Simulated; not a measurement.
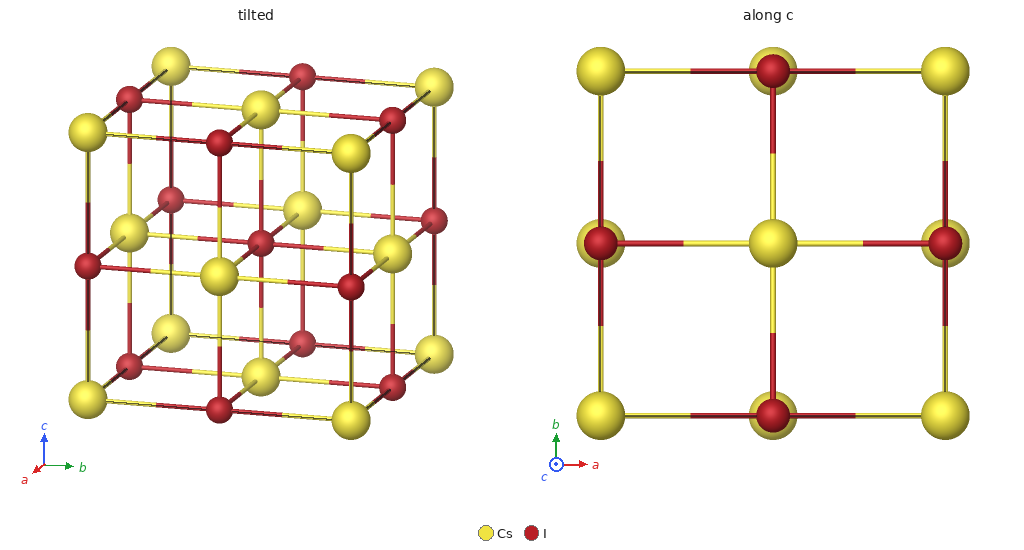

Ball-and-stick drawing of the structure, looking slightly off an axis and along the c axis. The edges of the conventional unit cell are marked.

CsI, rock salt (NaCl type), space group Fm-3m (No. 225), a = 7.786 Å, b = 7.786 Å, c = 7.786 Å, α = 90.00°, β = 90.00°, γ = 90.00°. The structure was taken from a structure listed in the Materials Project. Earlier steps of the study, as a rule a relaxation of our own, may have changed the cell and positions, so they can lie some per cent off the listed ones. The program was used for an electronic-structure calculation on it.

This one geometry was computed with an electronic-structure code (DFT, plane waves, PAW) at five levels of theory: HSE06, PBE0, r2SCAN, PBE and PBE with spin-orbit coupling. It was relaxed beforehand with r2SCAN.

How does the band gap change with the level of theory?

Answer. PBE with spin-orbit coupling: a gap of 3.61 eV, direct; PBE: a gap of 3.93 eV, direct; r2SCAN: a gap of 4.48 eV, direct; HSE06: a gap of 4.89 eV, direct; PBE0: a gap of 5.59 eV, direct.

Collect the results in a table.

Answer.
| level | cutoff (eV) | k-mesh of the run's cell | gap (eV) | pressure (GPa) |
| --- | --- | --- | --- | --- |
| HSE06 | 420 | 2×4×2 | 4.89 | 0.1 |
| PBE0 | 420 | 2×4×2 | 5.59 | 0.1 |
| r2SCAN | 500 | 2×6×4 | 4.48 | 0.0 |
| PBE | 420 | 2×6×4 | 3.93 | 0.2 |
| PBE with spin-orbit coupling | 420 | 2×6×4 | 3.61 | 0.2 |

Gaps are taken on the k-mesh, the band path or extra points of each run.

Time and hardware: 5 timed runs behind this (inputs of 8 atoms) took 29 s to 6 min of wall time each (median 2.9 min), on 4 threads of Arm Neoverse V2. Of these: PBE band structure, 29 s; r2SCAN single point, 29 s; PBE0 single point, 5.8 min; HSE06 single point, 6 min. The times give a sense of scale, and aren't a controlled comparison. The hosts were shared, and the program was a development build.
